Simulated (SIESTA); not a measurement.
**Energy of KNbO3 along an even scaling of the cell**

System: KNbO3 (P4mm, 5 atoms in the cell).
Method: Kohn-Sham DFT of a periodic cell, PBE, PseudoDojo 0.4 standard, converted to PSML, no spin polarisation (SIESTA 5.4.2).

The 7 runs differ only in the geometry, by an even scaling of the cell at fixed fractional positions. The structure derives from an entry of the Crystallography Open Database.

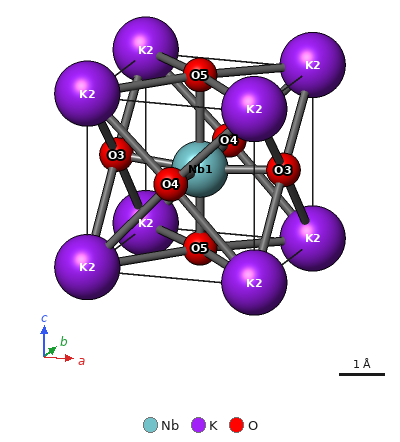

Figure 1. The structure of run 4 (ball-and-stick view of the cell of the calculation, seen slightly off an axis; atoms are numbered from 1 in the order of the input).

## Input file of run 4
```
SystemName                      KNbO3
SystemLabel                     KNbO3
NumberOfSpecies                 3
NumberOfAtoms                   5
%block ChemicalSpeciesLabel
  1  41 Nb
  2  19 K
  3   8 O
%endblock ChemicalSpeciesLabel

UseStructFile                   true

%block kgrid.MonkhorstPack
    7   0   0  0.0
    0   7   0  0.0
    0   0   7  0.0
%endblock kgrid.MonkhorstPack
XC.Functional                   GGA
XC.Authors                      PBE
PAO.BasisSize                   DZP
PAO.EnergyShift                 0.002 Ry
Mesh.Cutoff                     800 Ry
OccupationFunction              FD
ElectronicTemperature           0.05 eV
MaxSCFIterations                120
SCF.MustConverge                false
SCF.Mixer.Method                Pulay
SCF.Mixer.Weight                0.25
SCF.Mixer.History               8
SCF.DM.Tolerance                5.0e-05
SCF.H.Tolerance                 1.0e-03 eV
WriteForces                     true
Charge.Mulliken                 end
%block PAO.Basis
  Nb 5
  n=4 0 1
    3.469
  n=5 0 2
    9.500 0.000
  n=4 1 1
    4.040
  n=5 1 1
    9.500
  n=4 2 2
    7.764 0.000
  K 5
  n=3 0 1
    4.024
  n=4 0 2
    9.500 0.000
  n=3 1 1
    4.801
  n=4 1 1
    9.500
  n=3 2 1
    7.000
%endblock PAO.Basis
```

## File KNbO3.STRUCT_IN of run 4
```
   3.9960000000     0.0000000000     0.0000000000
   0.0000000000     3.9960000000     0.0000000000
   0.0000000000     0.0000000000     4.0630000000
5
1  41    0.5000000000     0.5000000000     0.5000000000
2  19    0.0000000000     0.0000000000     0.0180000000
3   8    0.0000000000     0.5000000000     0.5400000000
3   8    0.5000000000     0.0000000000     0.5400000000
3   8    0.5000000000     0.5000000000     0.0440000000
```

Command:
```bash
siesta KNbO3.fdf > KNbO3.out 2>&1
```

Run 6 differs from it as follows:
```diff
-   3.9960000000     0.0000000000     0.0000000000
-   0.0000000000     3.9960000000     0.0000000000
-   0.0000000000     0.0000000000     4.0630000000
+   4.0485849777     0.0000000000     0.0000000000
+   0.0000000000     4.0485849777     0.0000000000
+   0.0000000000     0.0000000000     4.1164666577
```

## Results, with one run withheld

```csv
run,volume per atom (Å³),"free energy per atom, from the lowest run given (meV)",pressure (GPa),gap on the mesh (eV)
1,12.197,73.27,20.65,1.48
2,12.457,44.01,15.58,1.44
3,12.716,22.57,11.00,1.40
4,12.976,8.14,6.89,1.37
5,13.235,0.00,3.24,1.33
6,13.495,?,?,?
7,13.754,0.11,−3.08,1.26
```

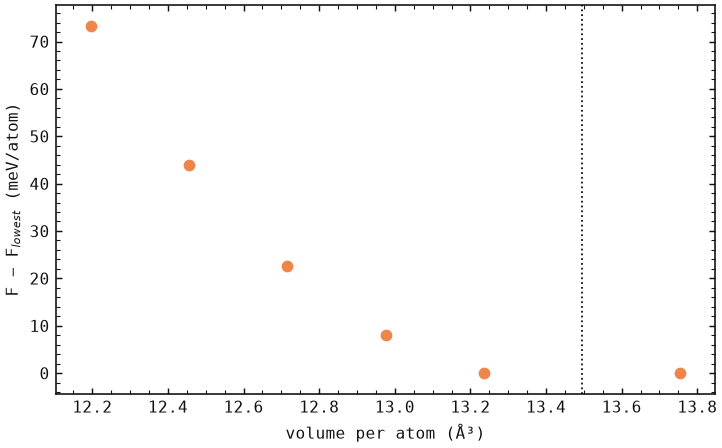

Figure 2. Free energy per atom of the runs given; the dotted line marks run 6.

Estimate the energy of run 6 from the others.

A cubic polynomial in V^(−2/3) (the Birch–Murnaghan form), fitted to the 6 runs given, misses them by at most 0.02 meV per atom. With x = V^(−2/3) − 0.18207 Å⁻², it reads F = 13.125 + 5619.2 x + 5.091e+05 x² + 6.655e+05 x³ (meV per atom). At run 6 it gives −2.49 meV per atom, and the run itself gives −2.49. The slope of the fit gives a pressure −dF/dV of −0.10 GPa there, and the run prints −0.09 GPa. The fit has its minimum at 13.487 Å³ per atom, where V d²F/dV² gives 164 GPa. Cell shape and fractional positions are held, so this is the stiffness under even scaling; the relaxed bulk modulus wasn't computed. The gap on the mesh goes, without turning, from 1.48 eV in run 1 to 1.26 eV in run 7; run 6 has 1.30 eV. These are gaps of this functional on this mesh, which can miss the band edges; they aren't the measured gap.

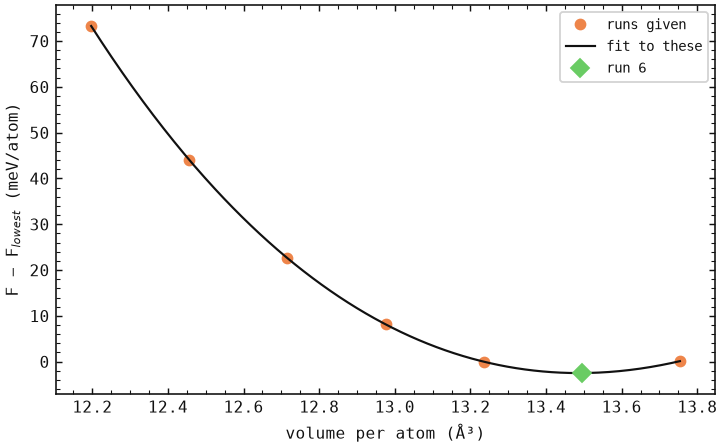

Figure 3. The fit and the withheld run.

## Some lines of the output (run 6)
```
[...]
outcell: Cell volume (Ang**3)        :     67.4732
stepf: Fermi-Dirac step function
siesta: Etot    =     -3847.848257
siesta: FreeEng =     -3847.848257
        iscf     Eharris(eV)        E_KS(eV)     FreeEng(eV)     dDmax    Ef(eV) dHmax(eV)
siesta: E_KS(eV) =            -3867.1338
siesta: E_KS - E_eggbox =     -3867.1338
siesta: Etot    =     -3867.133769
siesta: FreeEng =     -3867.133769
siesta:         Fermi =      -7.096191
siesta: Cell volume =         67.473171 Ang**3
    Orbital volume contribution        =           5.094872 eV
```

Notes: Points of doubt noted for this run: mulliken charges of long orbitals. With a small basis of atomic orbitals these values can differ much from converged plane-wave results.

Run times: 7 timed runs behind this (PBE single point; inputs of 5 atoms) needed 2.3 to 2.9 min of wall time each (median 2.5 min), on one thread of Arm Neoverse V1. The hosts were shared with other jobs, which can slow a run.
